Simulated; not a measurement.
LiZn: several calculations on one system

**1. Vibrations**

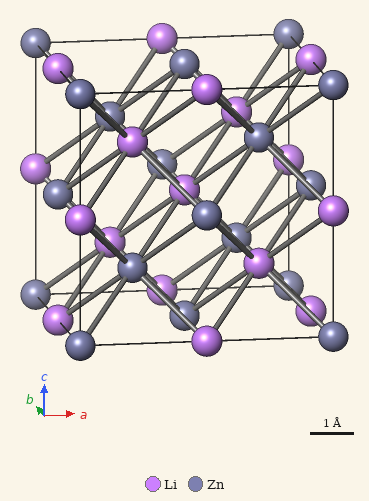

Normal modes of a crystal of LiZn at 0.98 times its rest volume, at the zone centre. A ball-and-stick model of the conventional cell (4 times the calculation's cell), seen slightly off an axis. Lengths and directions refer to the drawn axes.

The calculation used DFT PBEsol, scalar-relativistic, plane waves, PAW.

Input
```yaml
crystal:
  lattice:
    - [0.0, 3.0091925594, 3.0091925594]
    - [3.0091925594, 0.0, 3.0091925594]
    - [3.0091925594, 3.0091925594, 0.0]
  atoms:
    - { symbol: Li, position: [0.5, 0.5, 0.5] }
    - { symbol: Li, position: [0.75, 0.75, 0.75] }
    - { symbol: Zn, position: [0.0, 0.0, 0.0] }
    - { symbol: Zn, position: [0.25, 0.25, 0.25] }
basis:
  ecutwfc: 420
kpoints:
  mp_grid: { grid: [12, 12, 12] }
hamiltonian:
  xc: pbesol
scf:
  occupations: { method: fermi_dirac, width: 0.15 }
output:
  eigenvalues: true
phonons:
  method: dfpt
  eigenvectors: true
```

Command:
```bash
dft run input.yaml --threads 1 --pin off --max-ram 3072MiB --backend cpu --events-out ev --progress --plain --runs-dir out
```

The frequencies depend somewhat on the k-mesh and the smearing.

Q: List the optical modes.

A: The calculation's cell holds 4 atoms, so there are 9 optical modes, in 3 levels. The optical modes span 2T₂g + T₁u. No level is unstable.

```csv
level,symmetry,frequency (cm⁻¹),activity
1,T₂g,153,Raman-active
2,T₁u,292,infrared-active
3,T₂g,424,Raman-active
```

In this calculation the crystal has no gap, so free carriers would screen its infrared response.

The modes drawn as arrows (one member of each degenerate set):

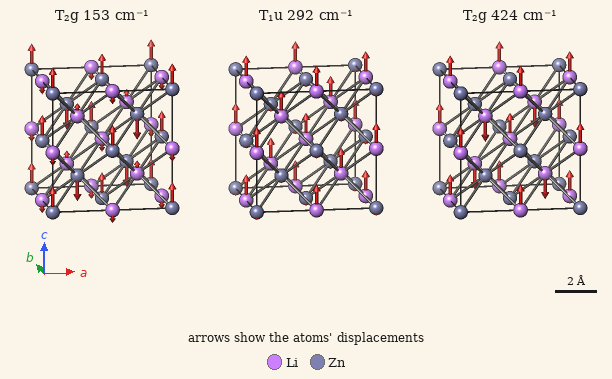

**2. Vibrations**

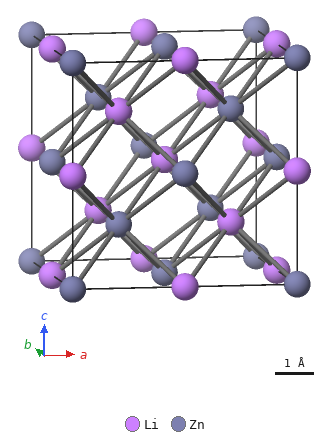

Phonons of a crystal of LiZn at 1.02 times its rest volume, space group Fd-3m (No. 227), at the zone centre. A ball-and-stick model of the conventional cell (4 times the calculation's cell), seen slightly off an axis. Lengths and directions refer to the drawn axes.

Method: DFT PBEsol, scalar-relativistic, plane waves, PAW. Settings: plane-wave cutoff 420 eV; k-point mesh 12 × 12 × 12; occupations fermi dirac; smearing width 0.15 eV; no spin polarisation.

The frequencies depend somewhat on the k-mesh and the smearing.

List the optical modes.

Answer. The calculation's cell holds 4 atoms, so there are 9 optical modes, in 3 levels. The optical modes span 2T₂g + T₁u. No level is unstable.

```
level  symmetry  frequency (cm⁻¹)         activity
    1       T₂g               141     Raman-active
    2       T₁u               274  infrared-active
    3       T₂g               405     Raman-active
```

In this calculation the crystal has no gap, so free carriers would screen its infrared response.

The displacement patterns (one member of each degenerate set):

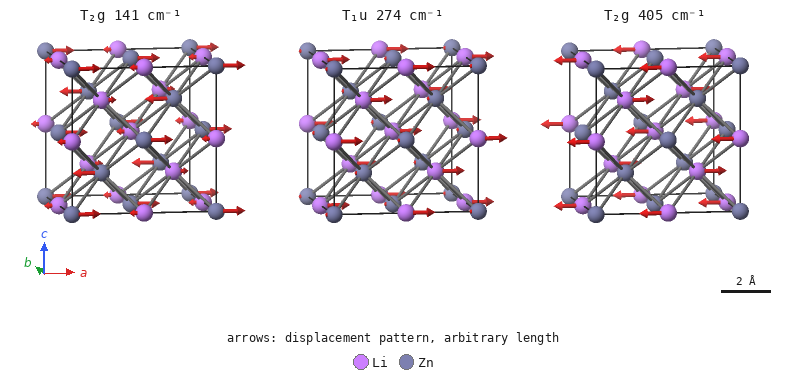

**3. Softest mode**

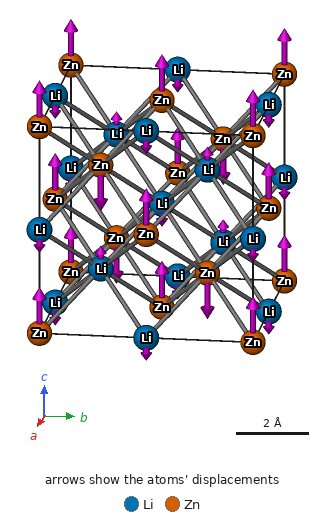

The lowest optical mode of solid LiZn, space group Fd-3m (No. 227), at the zone centre. The purple arrows give the relative displacements of the atoms. A ball-and-stick model of the conventional cell (4 times the calculation's cell), seen from a free direction. Lengths and directions refer to the drawn axes.

The calculation used DFT PBEsol, scalar-relativistic, plane waves, PAW. Set-up: plane-wave cutoff 420 eV; k-point mesh 12 × 12 × 12; occupations fermi dirac; smearing width 0.15 eV; no spin polarisation.

The frequencies depend somewhat on the k-mesh and the smearing.

Question: Is this crystal at a minimum with respect to the drawn distortion?

Answer: Yes: this softest mode has a real frequency, and so have all others here. That speaks for this wave vector alone: the rest of the zone isn't judged here. This is the T₂g mode (triply degenerate; one member of the set is drawn) at 147 cm⁻¹, the lowest optical level, Raman-active by symmetry. All motion is along c; atoms of one kind move against one another, with no net shift of any sublattice; the kinetic energy is shared as Zn 99 %, Li 1 %.

**4. Softest mode**

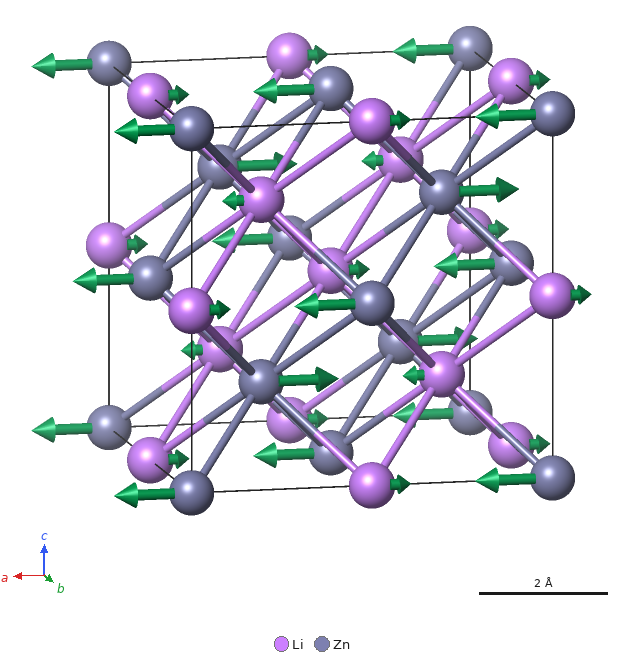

The lowest optical mode of a crystal of LiZn relaxed at 8 GPa, space group Fd-3m (No. 227), at the zone centre. Displacements are drawn as green arrows; their common scale and sign are arbitrary. Style: ball-and-stick. Shown: the conventional cell (4 times the calculation's cell), from a free direction. Lengths and directions refer to the drawn axes.

Level of theory: DFT PBEsol, scalar-relativistic, plane waves, PAW. Settings: plane-wave cutoff 420 eV; k-point mesh 12 × 12 × 12; occupations fermi dirac; smearing width 0.15 eV; target pressure 8 GPa; no spin polarisation.

The frequencies depend somewhat on the k-mesh and the smearing.

### Is this crystal at a minimum with respect to the drawn distortion?

Yes: this softest mode has a real frequency, and so have all others here. That speaks for this wave vector alone: the rest of the zone isn't judged here. This is the T₂g mode (triply degenerate; one member of the set is drawn) at 23.2 meV, the lowest optical level, Raman-active by symmetry. All motion is along a; atoms of one kind move against one another, with no net shift of any sublattice; the kinetic energy is shared as Zn 99 %, Li 1 %.

Timing: 4 timed runs behind this (PBEsol phonon) took 58 to 63 s of wall time each, on one thread of Arm Neoverse V1. The hosts were shared, so the times are rough. The program was a development build.
